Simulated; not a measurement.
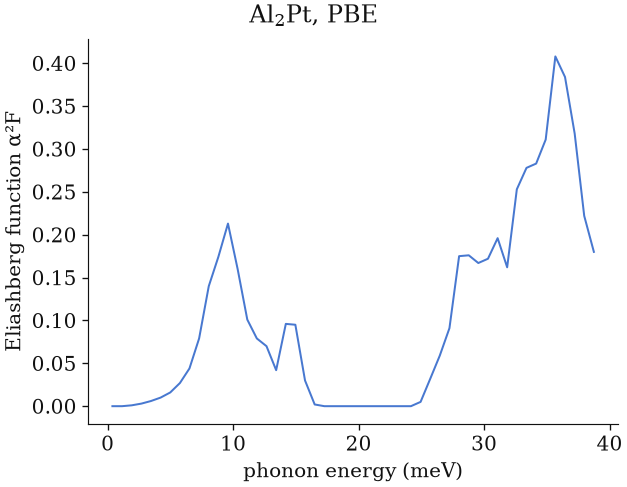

Plotted: Eliashberg function α²F against phonon energy for Al₂Pt, space group Fm-3m (No. 225).

Cell as given: a = 4.203 Å, b = 4.203 Å, c = 4.203 Å, α = 60.00°, β = 60.00°, γ = 60.00°; 3 atoms.

Method: plane-wave density functional theory, PAW datasets, Methfessel-Paxton smearing 0.2 eV: Eliashberg function alpha2F from a displaced supercell, averaged over each step of the axis. Level: PBE, no spin polarisation.

PAW set soft_2; wave cutoff 420 eV; k mesh 10×10×10; supercell (2, 2, 2); fine mesh 20×20×20.

**Where are the peaks of the Eliashberg function, and where does it end?**

The strongest peak lies near 35.7 meV, with others near 9.6, 28.8 and 31.1 meV; the spectrum ends near 39.1 meV.

Limits of the calculation: no spin-orbit coupling, which matters for these elements; not converged in the fine mesh; small supercell, couplings not converged in it.

Run time: the PBE phonon run behind this took 1.7 min on 8 threads of Arm Neoverse V1, with a peak memory of 2.8 GiB. The host was shared, and the program was a development build.
